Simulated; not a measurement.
# Calculations on In$_{15}$P$_{16}$

Part 1: Relaxation

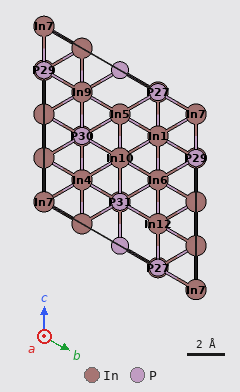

A defect cell of composition In15P16, before the relaxation. Style: ball-and-stick. Shown: the cell of the calculation, along the a axis.

Case: In vacancy (site a), charge +0, atoms relaxed at the host's cell.

All numbers below come from DFT PBE, scalar-relativistic, plane waves, PAW.

The input:
```yaml
crystal:
  lattice:
    - [-5.9597880289, 5.9597880289, 5.9597880289]
    - [5.9597880289, -5.9597880289, 5.9597880289]
    - [5.9597880289, 5.9597880289, -5.9597880289]
  atoms:
    - { symbol: In, position: [0.5, 0.75, 0.75] }
    - { symbol: In, position: [0.5, 0.0, 0.5] }
    - { symbol: In, position: [0.75, 0.25, 0.0] }
    - { symbol: In, position: [0.5, 0.25, 0.25] }
    - { symbol: In, position: [0.75, 0.5, 0.75] }
    - { symbol: In, position: [0.75, 0.75, 0.5] }
    - { symbol: In, position: [0.0, 0.0, 0.0] }
    - { symbol: In, position: [0.75, 0.0, 0.25] }
    - { symbol: In, position: [0.0, 0.25, 0.75] }
    - { symbol: In, position: [0.0, 0.5, 0.5] }
    - { symbol: In, position: [0.25, 0.75, 0.0] }
    - { symbol: In, position: [0.0, 0.75, 0.25] }
    - { symbol: In, position: [0.25, 0.0, 0.75] }
    - { symbol: In, position: [0.25, 0.25, 0.5] }
    - { symbol: In, position: [0.25, 0.5, 0.25] }
    - { symbol: P, position: [0.25, 0.5, 0.0], spin: 0.25 }
    - { symbol: P, position: [0.25, 0.75, 0.75] }
    - { symbol: P, position: [0.25, 0.0, 0.5] }
    - { symbol: P, position: [0.5, 0.25, 0.0], spin: 0.25 }
    - { symbol: P, position: [0.25, 0.25, 0.25] }
    - { symbol: P, position: [0.5, 0.5, 0.75], spin: 0.25 }
    - { symbol: P, position: [0.5, 0.75, 0.5] }
    - { symbol: P, position: [0.75, 0.0, 0.0] }
    - { symbol: P, position: [0.5, 0.0, 0.25] }
    - { symbol: P, position: [0.75, 0.25, 0.75] }
    - { symbol: P, position: [0.75, 0.5, 0.5] }
    - { symbol: P, position: [0.0, 0.75, 0.0] }
    - { symbol: P, position: [0.75, 0.75, 0.25], spin: 0.25 }
    - { symbol: P, position: [0.0, 0.0, 0.75] }
    - { symbol: P, position: [0.0, 0.25, 0.5] }
    - { symbol: P, position: [0.0, 0.5, 0.25] }
  host:
    lattice:
      - [0.0, 2.9798940145, 2.9798940145]
      - [2.9798940145, 0.0, 2.9798940145]
      - [2.9798940145, 2.9798940145, 0.0]
    atoms:
      - { symbol: In, position: [0.0, 0.0, 0.0] }
      - { symbol: P, position: [0.25, 0.25, 0.25] }
basis:
  ecutwfc: 420
  xc_grid: 2
kpoints:
  mp_grid: { grid: [2, 2, 2], shift: [0.5, 0.5, 0.5] }
hamiltonian:
  xc: pbe
scf:
  occupations: { method: gaussian, width: 0.02 }
output:
  forces: true
  stress: false
  eigenvalues: true
  populations: true
  charged_corrections:
    defect_position: [0.5, 0.5, 0.0]
    epsilon: [[15.0794, 0.0, 0.0], [0.0, 15.0794, 0.0], [0.0, 0.0, 15.0794]]
magnetization:
  spin_polarized: true
relax:
  adjacent_minimum: "off"
  f_tol: 0.025
  max_steps: 45
```

Launched with:
```bash
dft run input.yaml --threads 4 --pin off --max-ram 6144MiB --backend cpu --events-out ev --progress --plain --runs-dir out
```

What does the optimiser find from here?

The energy falls by 67.3 meV per cell of the calculation in 2 geometry steps. The largest force component goes from 0.14 to 0.0042 eV/Å. The largest moves, 0.10 Å, are those of P16, P19, P21 and P28. P21 goes along +c. By element the largest moves are P 0.10 Å, In 0.05 Å. The cell doesn't change. Some distances before and after: In11–P27 2.581 → 2.606 Å, In11–P16 2.581 → 2.570 Å, In10–P17 2.581 → 2.591 Å. Among the angles between lasting bonds that change: P16–In11–P27 109.5° → 111.9°. Cost: 95 s on 4 threads of Arm Neoverse V1, with other jobs on the host, peak memory 2.8 GiB.

History of the run:

```
step  E − E(0), meV/atom  largest force component, eV/Å
   0                0.00                         0.1396
   1               -2.04                         0.0444
   2               -2.17                         0.0042
```

After the run, drawn alike:

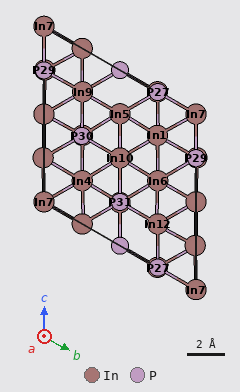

Part 2: Relaxation

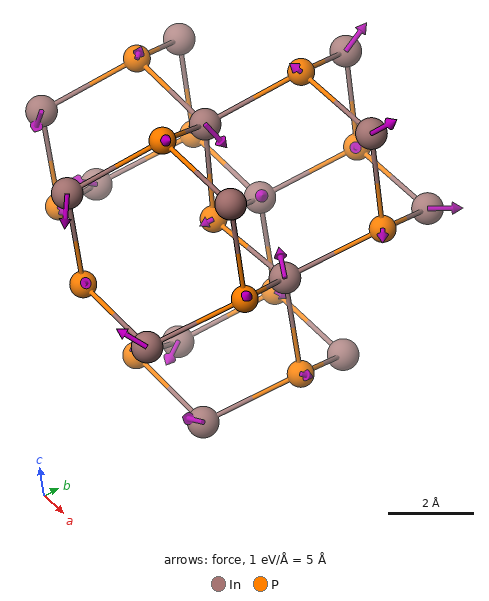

Starting geometry of a defect cell of composition In15P16 (cell charge −2) with the computed forces as purple arrows. The picture is a ball-and-stick view of the atoms within 5.8 Å of the atom that moves most (axes of the cell of the calculation), seen slightly off an axis.

Case: In vacancy (site a), charge -2, atoms relaxed at the host's cell.

The calculation used DFT PBE, scalar-relativistic, plane waves, PAW. Set-up: plane-wave cutoff 420 eV; k-point mesh 2 × 2 × 2; occupations gaussian; smearing width 0.02 eV; mesh shifted by (0.5, 0.5, 0.5); collinear spin; atoms relaxed in a fixed cell; force threshold 0.025 eV/Å; at most 45 steps.

Is this structure relaxed? If not, where do the atoms go?

Answer. It isn't relaxed: the largest force vector, on In atoms, is 0.17 eV/Å. The final displacements follow the starting forces only in part (cosine between the two patterns 0.73). The energy falls by 43.6 meV per cell of the calculation in 2 geometry steps. The largest force component goes from 0.16 to 0.005 eV/Å. The largest moves, 0.062 Å, are those of P atoms. By element the largest moves are P 0.062 Å, In 0.034 Å. The cell doesn't change. Near-neighbour distances that change, for instance: In–P 2.597 → 2.612 Å, In–P 2.565 → 2.560 Å. Among the angles between lasting bonds that change: P–In–P 113.6° → 115.9°.

Limits of the set-up: the cell is charged, on a uniform background, and energies carry no finite-size correction.

Part 3: Defect

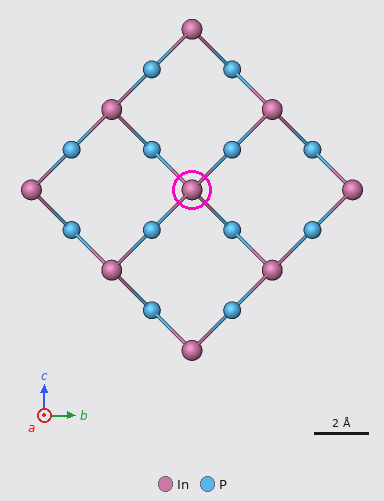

Perfect InP. Style: ball-and-stick. Shown: the atoms within 6.0 Å of one point, in a slice 5.0 Å thick across the line of sight, along the a axis.

Computed with DFT PBE, scalar-relativistic, plane waves, PAW. (plane-wave cutoff 420 eV; k-point mesh 2 × 2 × 2; occupations gaussian; smearing width 0.02 eV; mesh shifted by (0.5, 0.5, 0.5); collinear spin) The cell is small and the k-mesh coarse, so the numbers are rough. A uniform background neutralises the charged cell. The axes drawn are those of the host's conventional cell.

An indium atom is taken out (a vacancy) at the ringed place, in charge state −3. The supercell has 32 sites, and the atoms are relaxed at the host's cell.

Q: How do the neighbours respond?

A: Around the empty In site the host had 4 P at 2.58 Å; after relaxation the nearest atoms are 4 P at 2.33 Å. Of the host's atoms, a phosphorus atom moves furthest from its site, by 0.25 Å. The cell ends without a net magnetic moment.

The relaxed defect, seen from the same direction:

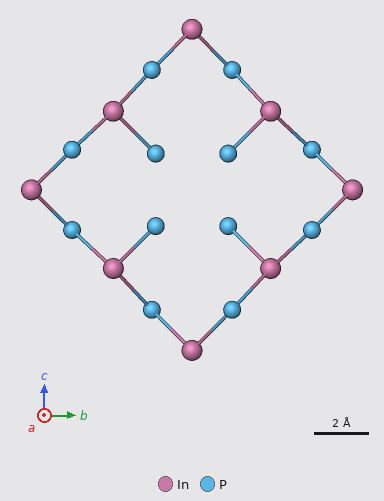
